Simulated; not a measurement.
A series of calculations on ZrIr

Part 1: Relaxation

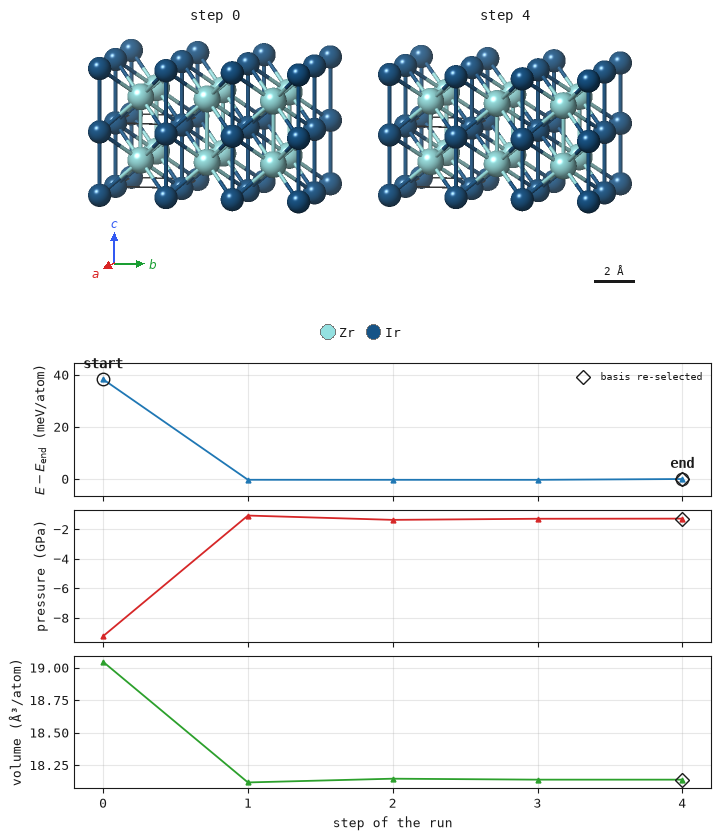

First and last geometry of a relaxation of solid ZrIr (set up in P4/mmm), with the history of the run. Style: ball-and-stick. Shown: the cell of the calculation, repeated 2 × 3 × 2 with one cell outlined, slightly off an axis.

Case: biaxial strain in the a-b plane of +4.0 %; c and atoms relaxed.

Level of theory: DFT PBE, scalar-relativistic, plane waves, PAW.

Input file:
```yaml
crystal:
  lattice:
    - [3.4366830178, 0.0, 0.0]
    - [0.0, 3.4366830178, 0.0]
    - [0.0, 0.0, 3.2251948321]
  atoms:
    - { symbol: Zr, position: [0.5, 0.5, 0.5] }
    - { symbol: Ir, position: [0.0, 0.0, 0.0] }
basis:
  ecutwfc: 420
kpoints:
  mp_grid: { grid: [12, 12, 12] }
hamiltonian:
  xc: pbe
scf:
  occupations: { method: gaussian, width: 0.1 }
output:
  forces: true
  stress: true
  eigenvalues: true
relax:
  adjacent_minimum: "off"
  f_tol: 0.008
  max_steps: 40
  cell: { stress_tol: 0.05, fix: [a, b, gamma] }
```

What do the curves and the structures tell?

It converged. The energy falls by 38.3 meV per atom in 3 accepted moves (4 points after the start). All forces vanish by symmetry, so only the cell relaxes. The pressure goes from −9.23 to −1.28 GPa. The SCF was repeated once at an unchanged geometry on a basis and grid sized afresh for the cell, which shifted the energy by 0.3 meV per atom at most. No atom moves by more than 0.005 Å relative to the cell. Cell: a = b unchanged at 3.437 Å, c 3.225 → 3.072 Å (−4.8 %). Volume −4.8 %. Some distances before and after: Ir2–Ir2 3.225 → 3.072 Å, Zr1–Zr1 3.225 → 3.072 Å, Zr1–Ir2 2.916 → 2.875 Å. The space group stays P4/mmm (No. 123). The run took of the order of 27 core-seconds on a shared host.

```tsv
step	E − E(0), meV/atom	pressure, GPa	volume, Å³/atom	note
0	0.00	-9.23	19.046	
1	-38.59	-1.07	18.118	
2	-38.60	-1.36	18.146	
3	-38.61	-1.28	18.139	
4	-38.30	-1.28	18.139	same geometry, new basis
```

Part 2: Relaxation

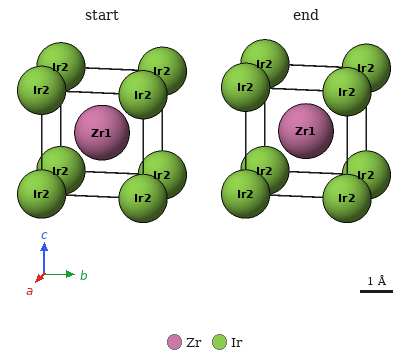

The structure of solid ZrIr (set up in P4/mmm) before (left) and after (right) a relaxation, at one scale.

Style: spheres-only. Shown: the cell of the calculation, slightly off an axis.

Case: biaxial strain in the a-b plane of -2.0 %; c and atoms relaxed.

Level of theory: DFT PBE, scalar-relativistic, plane waves, PAW. Set-up: plane-wave cutoff 420 eV; k-point mesh 12 × 12 × 12; occupations gaussian; smearing width 0.1 eV; no spin polarisation; cell relaxed at fixed a, b, gamma; force threshold 0.008 eV/Å; at most 40 steps.

**Summarise the run.**

The atoms keep their places relative to the cell (all moves are under 0.005 Å). Cell: a = b unchanged at 3.238 Å, c 3.344 → 3.441 Å (+2.9 %). Volume +2.9 %. Among the contacts that change: Ir2–Ir2 3.344 → 3.441 Å, Zr1–Zr1 3.344 → 3.441 Å, Zr1–Ir2 2.835 → 2.864 Å. The space group stays P4/mmm (No. 123). Over 3 accepted moves (4 points after the start) the energy falls by 11.1 meV per atom. All forces vanish by symmetry, so only the cell relaxes. The pressure goes from 5.78 to −0.16 GPa. At 1 point the geometry stayed and the basis and grid were re-selected for the new cell (energy shift of 0.2 meV per atom at most each time).

Part 3: Series

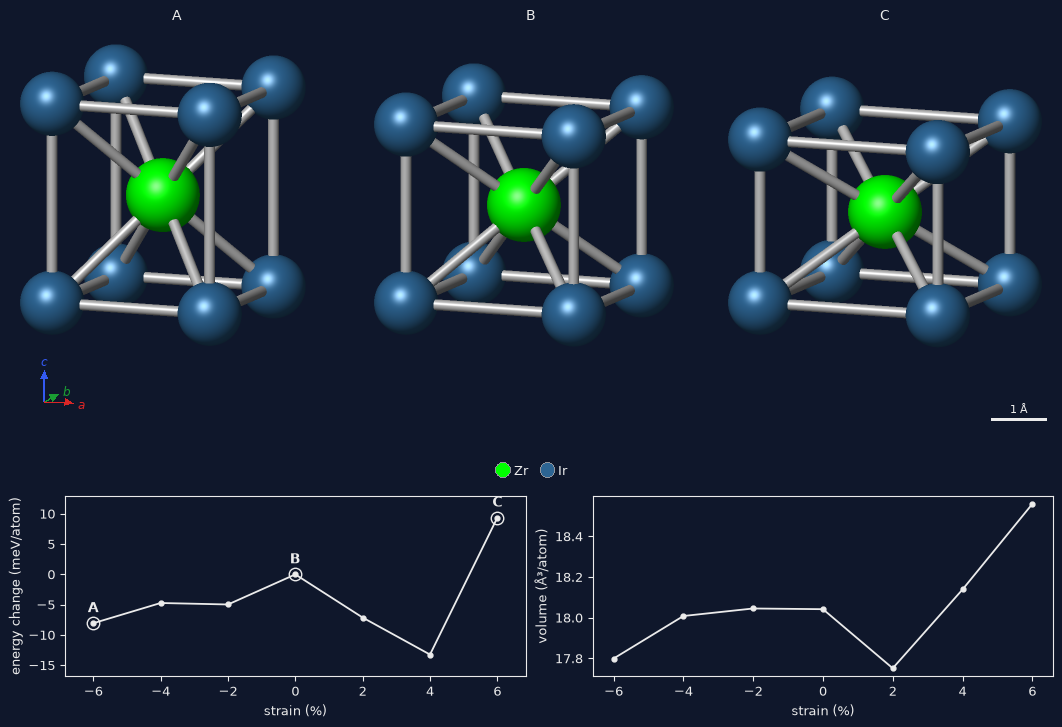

Members of a series of calculations on solid ZrIr (set up in Pm-3m), marked on the first curve. A ball-and-stick model of the cell of the calculation, seen slightly off an axis.

Theory: DFT PBE, scalar-relativistic, plane waves, PAW. Set-up: plane-wave cutoff 420 eV; k-point mesh 12 × 12 × 12; occupations gaussian; smearing width 0.1 eV; no spin polarisation.

Question: Describe the series.

Answer: Biaxial strain in the a–b plane, c and atoms relaxed. A (strain −6.0 %): energy change −8.1 meV/atom, volume 17.80 Å³ per atom. B (strain 0.0 %): energy change 0.0 meV/atom, volume 18.04 Å³ per atom. C (strain 6.0 %): energy change 9.4 meV/atom, volume 18.56 Å³ per atom. The rest compares A with C. The volume changes by +4.3 %, with a = b 3.106 → 3.503 Å (+12.8 %), c 3.690 → 3.025 Å (−18.0 %). Among the bonded contacts that change: Zr–Zr 3.690 → 3.025 Å, Ir–Ir 3.690 → 3.025 Å, Zr–Zr 3.106 → 3.503 Å.
